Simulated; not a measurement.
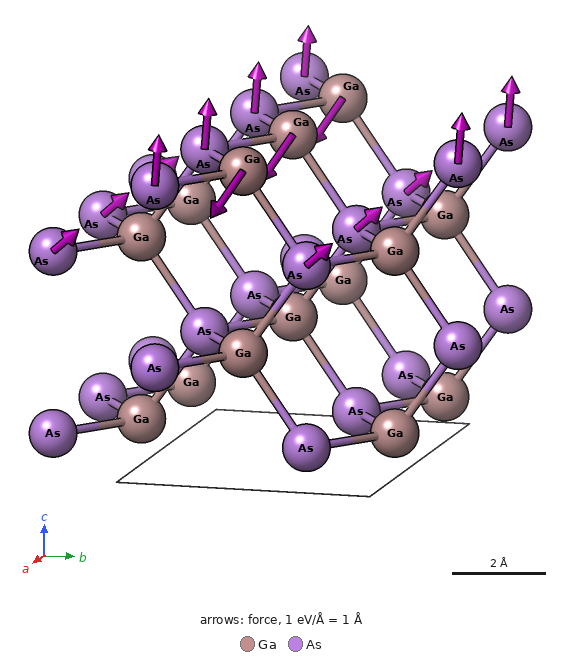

Starting geometry of a slab of composition GaAs (cut from the F-43m phase) with the computed forces as purple arrows. The picture is a ball-and-stick view of the cell of the calculation, outlined in the plane, without the vacuum (origin shifted), seen slightly off an axis.

Case: clean slab, lower planes held. The slab is the (1 1 0) face of GaAs. 8 atoms are held fixed.

Computed with an electronic-structure code, DFT PBE+D3(BJ), scalar-relativistic, plane waves, PAW. Set-up: plane-wave cutoff 420 eV; k-point mesh 2 × 3 × 1; occupations gaussian; smearing width 0.05 eV; no spin polarisation; dipole correction; atoms relaxed in a fixed cell; force threshold 0.03 eV/Å; at most 70 steps.

What follows when this structure is relaxed?

It isn't relaxed: the largest force vector, on Ga atoms, is 1.33 eV/Å. The final displacements follow the starting forces only in part (cosine between the two patterns 0.84). After 4 accepted moves (5 points after the start) the energy has fallen by 1.082 eV per cell of the calculation. The largest force component left free by the constraints goes from 1.2 to 0.015 eV/Å. 1 step only repeated the SCF at the same geometry. The largest moves, 0.51 Å, are those of Ga atoms. Largest moves by element: Ga 0.51 Å, As 0.32 Å. The cell stays as it was. Among the contacts that change: As–Ga 2.458 → 2.546 Å, As–Ga 2.458 → 2.422 Å, As–Ga 2.458 → 2.488 Å. Bond angles that change, for instance: Ga–As–Ga 109.5° → 91.2°, As–Ga–As 109.5° → 123.4°, Ga–As–Ga 109.5° → 96.4°.

Time and hardware: a run of the PBE+D3(BJ) relaxation behind this (16 atoms in its input) took 1.7 min (wall time) on 4 threads of Arm Neoverse V2, with a peak memory of 2.2 GiB. The command was `dft run input.yaml --threads 4 --pin off --max-ram 10240MiB --backend cpu --events-out ev --progress --plain --runs-dir out`. The host was shared with other jobs. The program was a development build.
